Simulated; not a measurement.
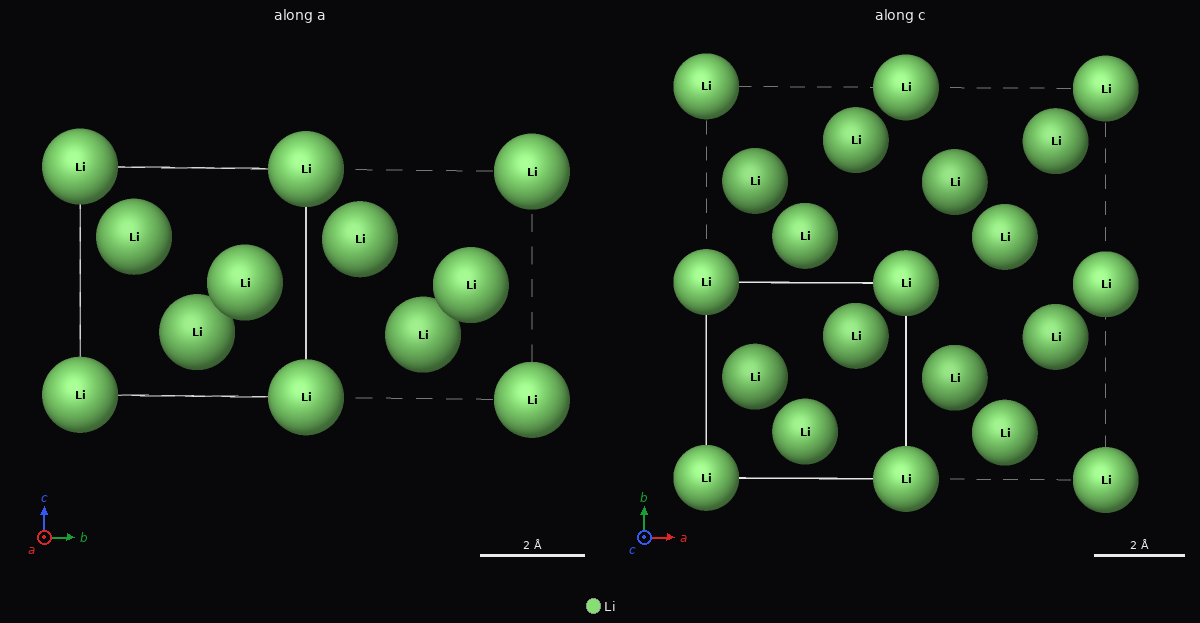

Shown here is a spheres-only view of the crystal, taken along the a axis and along the c axis. The solid frame is a single unit cell within a 2×2×1 block.

Li, a = 4.44 Å, b = 4.36 Å, c = 4.40 Å, α = 90.64°, β = 90.27°, γ = 90.31°.

Method: DFT PBE, scalar-relativistic, plane waves, PAW; E_cut = 420 eV, an 8×8×8 mesh of k-points, Gaussian smearing of 0.1 eV, no spin polarisation.

How large a gap does the method give, if there is one?

Answer. No gap: in this calculation bands cross the Fermi level.

What is the computed pressure?

Answer. The computed pressure is 0.6 GPa (compressed: it would expand). The stress isn't hydrostatic: its largest component is 1.3 GPa in size.

It goes back to a structure listed in the Materials Project. The cell was then strained or its atoms displaced on purpose. It was run through an electronic-structure code as a DFT input.

Cost: the PBE single point behind this (4 atoms in its input) took 7.6 s of wall time on one thread (processor not recorded). The program was a development build.
